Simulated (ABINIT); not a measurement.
# CuNi (R-3m) in ABINIT: reference runs

Reference runs on CuNi: the cell as given.

All numbers are computed with ABINIT 10.8.3 (patched build); they aren't measurements. Logs are shortened: lines on timing, memory, paths and dates and some standing lists are left out, and cuts for length are marked. The log counts tension as positive stress, the text compression.

## (1) The crystal as given

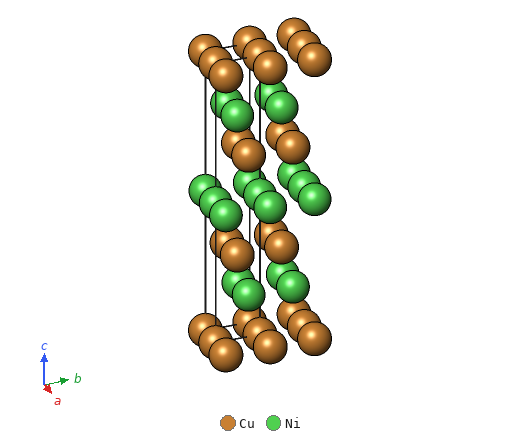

The structure, seen slightly off an axis (copper orange, nickel green).

The cell comes from a database or a generator and needn't be the stable form of this composition.

## (2) Single point, PBE, collinear spin, ferromagnetic start

run.abi

```
# Pseudopotentials
pp_dirpath "./"
pseudos "Cu.GGA_PBE-JTH.xml, Ni.GGA_PBE-JTH.xml"

# Structure
acell 8.1552200356 8.1552200356 8.1552200356
rprim
     0.2870975449     0.1657558448     0.9434511114
    -0.2870975449     0.1657558448     0.9434511114
     0.0000000000    -0.3315116896     0.9434511114
ntypat 2
znucl 29 28
natom 2
typat 1 2
xred
     0.0000000000     0.0000000000     0.0000000000
     0.5000000000     0.5000000000     0.5000000000

# Plane-wave basis
ecut 1115.666836 eV
pawecutdg 63.0
pawxcdev 0

# k points
kptopt 1
ngkpt 12 12 12
nshiftk 1
shiftk 0.0 0.0 0.0

# Exchange and correlation
ixc 11

# Bands and occupations
nband 23
occopt 3
tsmear 0.05 eV

# Spin
nsppol 2
spinat
     0.0000000000     0.0000000000     0.6000000000
     0.0000000000     0.0000000000     1.0000000000

# SCF cycle
nstep 100
tolvrs 1.0e-9

# Output
iomode 3
prtwf 0
prteig 0
prtebands 0
enunit 1
prtden 1
prtvha 1
prtvclmb 1
prtpot 1
```

Potentials or basis: JTH PAW PBE v2.0.

Command:

```
> abinit run.abi > log 2>&1
```

run.abo:

```text
.Version 10.8.3 of ABINIT
 Symmetries : space group R-3 m (#166); Bravais hR (rhombohedral)
================================================================================
 Values of the parameters that define the memory need of the present run
     intxc =       0    ionmov =       0      iscf =      17    lmnmax =      18
     lnmax =       6     mgfft =      48  mpssoang =       3    mqgrid =    3001
     natom =       2  nloc_mem =       2    nspden =       2   nspinor =       1
    nsppol =       2      nsym =      12    n1xccc =       1    ntypat =       2
    occopt =       3   xclevel =       2
       mpw =        1848          nfft =      110592          nkpt =         189
 PAW method is used; the additional fine FFT grid is defined by:
   mgfftf=        60    nfftf =    216000
================================================================================
================================================================================

--------------------------------------------------------------------------------
------------- Echo of variables that govern the present computation ------------
--------------------------------------------------------------------------------
 -outvars: echo values of preprocessed input variables --------
            acell      8.1552200356E+00  8.1552200356E+00  8.1552200356E+00 Bohr
              amu      6.35460000E+01  5.86900000E+01
             ecut      4.10000000E+01 Hartree
           enunit           1
                       outvar_i_n : Printing only first  50 k-points.
              ixc          11
                       outvar_i_n : Printing only first  50 k-points.
         kptrlatt       12    0    0      0   12    0      0    0   12
          kptrlen      5.61922476E+01
            natom           2
            nband          23
            ngfft          48      48      48
          ngfftdg          60      60      60
             nkpt         189
           nspden           2
           nsppol           2
            nstep         100
             nsym          12
           ntypat           2
                       prtocc : prtvol=0, do not print more k-points.
                       1.000000  1.000000  1.000000  1.000000  1.000000  1.000000
                       1.000000  1.000000  1.000000  1.000000  1.000000  1.000000
                       1.000000  1.000000  1.000000  1.000000  1.000000  1.000000
                       1.000000  0.000000  0.000000  0.000000  0.000000
                       1.000000  1.000000  1.000000  1.000000  1.000000  1.000000
                       1.000000  1.000000  1.000000  1.000000  1.000000  1.000000
                       1.000000  1.000000  1.000000  1.000000  1.000000  1.000000
                       1.000000  0.000000  0.000000  0.000000  0.000000
                       1.000000  1.000000  1.000000  1.000000  1.000000  1.000000
                       1.000000  1.000000  1.000000  1.000000  1.000000  1.000000
                       1.000000  1.000000  1.000000  1.000000  1.000000  1.000000
                       1.000000  0.000000  0.000000  0.000000  0.000000
                       1.000000  1.000000  1.000000  1.000000  1.000000  1.000000
                       1.000000  1.000000  1.000000  1.000000  1.000000  1.000000
                       1.000000  1.000000  1.000000  1.000000  1.000000  1.000000
                       1.000000  0.000000  0.000000  0.000000  0.000000
                       1.000000  1.000000  1.000000  1.000000  1.000000  1.000000
[... 168 lines left out ...]
                       1.000000  1.000000  1.000000  1.000000  1.000000  1.000000
                       1.000000  1.000000  1.000000  1.000000  1.000000  1.000000
                       1.000000  0.000000  0.000000  0.000000  0.000000
                       1.000000  1.000000  1.000000  1.000000  1.000000  1.000000
                       1.000000  1.000000  1.000000  1.000000  1.000000  1.000000
                       1.000000  1.000000  1.000000  1.000000  1.000000  1.000000
                       1.000000  0.000000  0.000000  0.000000  0.000000
                       1.000000  1.000000  1.000000  1.000000  1.000000  1.000000
                       1.000000  1.000000  1.000000  1.000000  1.000000  1.000000
                       1.000000  1.000000  1.000000  1.000000  1.000000  1.000000
                       1.000000  0.000000  0.000000  0.000000  0.000000
                       1.000000  1.000000  1.000000  1.000000  1.000000  1.000000
                       1.000000  1.000000  1.000000  1.000000  1.000000  1.000000
                       1.000000  1.000000  1.000000  1.000000  1.000000  1.000000
                       1.000000  0.000000  0.000000  0.000000  0.000000
                       prtocc : prtvol=0, do not print more k-points.
           occopt           3
        pawecutdg      6.30000000E+01 Hartree
         pawxcdev           0
        prtebands           0
           prteig           0
           prtpot           1
         prtvclmb           1
           prtvha           1
[... 134 lines left out ...]
- [ -2.88827153E-04,   0.00000000E+00,   0.00000000E+00, ]
- [  0.00000000E+00,  -2.88827114E-04,   0.00000000E+00, ]
- [  0.00000000E+00,   0.00000000E+00,  -3.11232541E-04, ]
pressure_GPa:   8.7173E+00
xred      :
- [  0.0000E+00,   0.0000E+00,   0.0000E+00, Cu]
- [  5.0000E-01,   5.0000E-01,   5.0000E-01, Ni]
cartesian_forces: # hartree/bohr
- [ -0.00000000E+00,  -0.00000000E+00,  -0.00000000E+00, ]
- [ -0.00000000E+00,  -0.00000000E+00,  -0.00000000E+00, ]
force_length_stats: {min:   0.00000000E+00, max:   0.00000000E+00, mean:   0.00000000E+00, }
...

 Integrated electronic and magnetization densities in atomic spheres:
 ------------------------------------------------------------------------------------------------------------
 Radius=ratsph(iatom), smearing ratsm=  0.0000. Diff(up-dn)=approximate z local magnetic moment.
    Atom    Radius    up_density   dn_density  Total(up+dn)  Diff(up-dn)
    1 Cu   2.00090     8.709863     8.709863     17.419726    -0.000000
    2 Ni   1.81432     7.932931     7.932927     15.865858     0.000004
 ------------------------------------------------------------------------------------------------------------
  Sum:                16.642794    16.642791     33.285585     0.000003
 Total magnetization (from the atomic spheres):                0.000003
 Total magnetization (exact up - dn):                          0.000003

================================================================================

 ----iterations are completed or convergence reached----

 Mean square residual over all n,k,spin=   13.823E-08; max=  26.556E-05
 reduced coordinates (array xred) for    2 atoms
       0.000000000000      0.000000000000      0.000000000000
       0.500000000000      0.500000000000      0.500000000000
 rms dE/dt=  0.0000E+00; max dE/dt=  0.0000E+00; dE/dt below (all hartree)
    1       0.000000000000      0.000000000000      0.000000000000
    2       0.000000000000      0.000000000000      0.000000000000

 cartesian coordinates (angstrom) at end:
    1      0.00000000000000     0.00000000000000     0.00000000000000
    2      0.00000000000000    -0.00000000000000     6.10727499145066

 cartesian forces (hartree/bohr) at end:
    1     -0.00000000000000    -0.00000000000000    -0.00000000000000
    2     -0.00000000000000    -0.00000000000000    -0.00000000000000
 frms,max,avg= 0.0000000E+00 0.0000000E+00   0.000E+00  0.000E+00  0.000E+00 h/b

 cartesian forces (eV/Angstrom) at end:
    1     -0.00000000000000    -0.00000000000000    -0.00000000000000
    2     -0.00000000000000    -0.00000000000000    -0.00000000000000
 frms,max,avg= 0.0000000E+00 0.0000000E+00   0.000E+00  0.000E+00  0.000E+00 e/A
 length scales=  8.155220035600  8.155220035600  8.155220035600 bohr
              =  4.315556589811  4.315556589811  4.315556589811 angstroms
 Fermi (or HOMO) energy (eV) =   9.66540   Average Vxc (eV)= -12.86352
 Eigenvalues (   eV  ) for nkpt= 189  k points, SPIN UP:
 kpt#   1, nband= 23, wtk=  0.00058, kpt=  0.0000  0.0000  0.0000 (reduced coord)
-102.88145  -93.24906  -60.25435  -60.18557  -60.18557  -53.61699  -53.61699  -53.51055
   0.24696    4.71764    6.75607    6.75607    7.33193    7.33193    7.33717    8.33091
   8.33091    8.97828    9.39736    9.39736   14.92499   31.94690   33.41981
 prteigrs : prtvol=0 or 1, do not print more k-points.

 Eigenvalues (   eV  ) for nkpt= 189  k points, SPIN DOWN:
 kpt#   1, nband= 23, wtk=  0.00058, kpt=  0.0000  0.0000  0.0000 (reduced coord)
-102.88145  -93.24905  -60.25435  -60.18557  -60.18557  -53.61698  -53.61698  -53.51054
   0.24696    4.71764    6.75607    6.75607    7.33193    7.33193    7.33717    8.33091
   8.33091    8.97828    9.39736    9.39736   14.92499   31.94690   33.41978
 prteigrs : prtvol=0 or 1, do not print more k-points.

--- !EnergyTerms
iteration_state     : {dtset: 1, }
comment             : Components of total free energy in Hartree
kinetic             :  3.99814823326558E+01
hartree             :  7.91657812595929E+01
xc                  : -9.44023122096207E+00
Ewald energy        : -2.36529243599520E+02
psp_core            :  1.49925483340898E+01
local_psp           : -2.18937037144269E+02
PAW spherical_terms : -3.80634301078502E+01
internal            : -3.68830130146263E+02
'-kT*entropy'       : -4.27607575614335E-04
total_energy        : -3.68830557753838E+02
total_energy_eV     : -1.00363907663603E+04
...

--- !EnergyTermsDC
iteration_state     : {dtset: 1, }
comment             : '"Double-counting" decomposition of free energy'
band_energy         : -3.40329710943248E+01
Ewald energy        : -2.36529243599520E+02
psp_core            :  1.49925483340898E+01
xc_dc               : -7.63503862851262E+01
PAW spherical_terms : -3.69100752879963E+01
internal            : -3.68830127932877E+02
'-kT*entropy'       : -4.27607575614335E-04
total_energy_dc     : -3.68830555540453E+02
total_energy_dc_eV  : -1.00363907061310E+04
...

--- !EnergyTermsWithPAWCore
iteration_state     : {dtset: 1, }
comment             : 'Components of total free energy, including PAW core contributions'
Total energy        : -3.17578129503558E+03
Total energy DC     : -3.17578129282220E+03
Total energy (eV)   : -8.64174114519749E+04
Total energy DC (eV): -8.64174113917457E+04
...

 Cartesian components of stress tensor (hartree/bohr^3)
  sigma(1 1)= -2.88827153E-04  sigma(3 2)=  0.00000000E+00
  sigma(2 2)= -2.88827114E-04  sigma(3 1)=  0.00000000E+00
  sigma(3 3)= -3.11232541E-04  sigma(2 1)=  0.00000000E+00

-Cartesian components of stress tensor (GPa)         [Pressure=  8.7173E+00 GPa]
- sigma(1 1)= -8.49758823E+00  sigma(3 2)=  0.00000000E+00
- sigma(2 2)= -8.49758708E+00  sigma(3 1)=  0.00000000E+00
- sigma(3 3)= -9.15677748E+00  sigma(2 1)=  0.00000000E+00

== END DATASET(S) ==============================================================
================================================================================

 -outvars: echo values of variables after computation  --------
            acell      8.1552200356E+00  8.1552200356E+00  8.1552200356E+00 Bohr
           etotal     -3.6883055554E+02
            fcart     -0.0000000000E+00 -0.0000000000E+00 -0.0000000000E+00
                      -0.0000000000E+00 -0.0000000000E+00 -0.0000000000E+00
            rprim      2.8709754490E-01  1.6575584480E-01  9.4345111140E-01
                      -2.8709754490E-01  1.6575584480E-01  9.4345111140E-01
                       0.0000000000E+00 -3.3151168960E-01  9.4345111140E-01
           strten     -2.8882715339E-04 -2.8882711426E-04 -3.1123254051E-04
                       0.0000000000E+00  0.0000000000E+00  0.0000000000E+00
           xangst      0.0000000000E+00  0.0000000000E+00  0.0000000000E+00
                       4.8723421984E-17 -3.8083502214E-17  6.1072749915E+00
             xred      0.0000000000E+00  0.0000000000E+00  0.0000000000E+00
                       5.0000000000E-01  5.0000000000E-01  5.0000000000E-01
 Calculation completed.
```

Run time: 34 min. Hardware: 1 thread of Arm Neoverse V1, shared host; peak memory 0.59 GiB.

Results:

```
Free energy                                           : -10036.3907 eV
Pressure                                              : 8.7 GPa
Band gap on the k mesh                                : none (metal or under the smearing width)
Net moment                                            : 0.00 μB per cell
Valence electrons inside the program's atomic spheres : Cu 17.42; Ni 15.87
```

Stress tensor (GPa, compression positive):
```
8.50 0.00 0.00
0.00 8.50 0.00
0.00 0.00 9.16
```

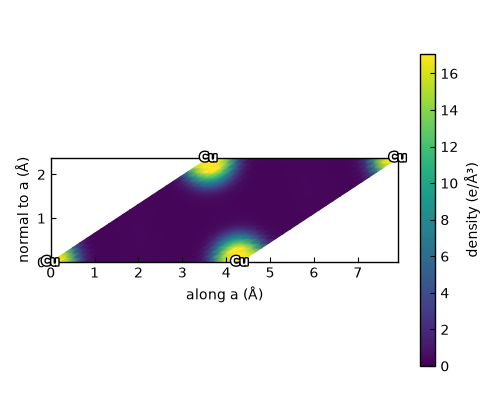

Electron density as the program wrote it (valence pseudo-density with compensation charges) in the ac plane at y = 0.000 (fractional), which holds Cu.

Caveat: small starting moments can end in a higher magnetic state in this program.
